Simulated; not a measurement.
Consider CsCl.

Input

```
crystal:
  lattice:
    - [3.8940003918, 0.0, 0.0]
    - [0.0, 3.8940003918, 0.0]
    - [0.0, 0.0, 3.8940003918]
  atoms:
    - { symbol: Cs, position: [0.0, 0.0, 0.0] }
    - { symbol: Cl, position: [0.5, 0.5, 0.5] }
kpoints:
  mp_grid: { grid: [6, 6, 6] }
  band_path:
    path: [[0.0, 0.0, 0.0], [0.0, 0.5, 0.0], [0.5, 0.5, 0.0], [0.5, 0.5, 0.5]]
    npoints: 1
hamiltonian:
  xc: pbe
scf:
  occupations: { method: fermi_dirac, width: 0.02 }
  n_extra_bands: 4
output:
  forces: true
  stress: true
  eigenvalues: true
  write_density: true
  write_potential: true
  elf: true
  volumetric_format: npy
```

Launched as:

```sh
dft run input.yaml --threads 4 --pin off --max-ram 5529MiB --backend cpu --events-out ev --progress --plain --runs-dir out
```

Below, planes, directions and counts refer to the conventional cell (a = 3.89 Å, b = 3.89 Å, c = 3.89 Å, α = 90.00°, β = 90.00°, γ = 90.00°).

Space group Pm-3m; a cell that goes back to a database of computed crystals (as listed there, or changed since), not necessarily the ambient phase; started from the database structure prototype, which need not be the ambient phase; changed on purpose from its base cell (hydrostatic strain -5.9%); computed pressure about 6 GPa in this cell.

Method: DFT, PBE, plane waves, PAW.

What will maps of the valence pseudo-density and electron localisation function show?

Cs–Cl (3.37 Å): ρ at the midpoint is about 0.1 e/Å³; the ELF is about 0.05 at the midpoint: a largely ionic contact.

Metal or insulator at this level of theory?

It is gapped, with a Kohn–Sham gap of 5.1 eV on the k-point mesh (the band edges may lie off the mesh, which would make the gap smaller).

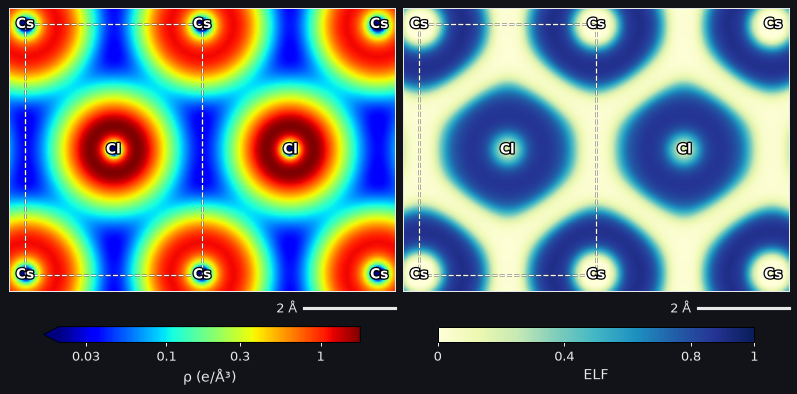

Computed valence pseudo-density and electron localisation function on the (011) plane of the conventional cell, in this order. 

The density is the valence pseudo-density of a PAW calculation; it isn't the true density close to the nuclei.

Timing: the PBE single point behind this (2 atoms in its input) took 0.49 s on 4 threads of Arm Neoverse V2, with a peak memory of 0.31 GiB. The host was shared with other jobs. The program was a development build.
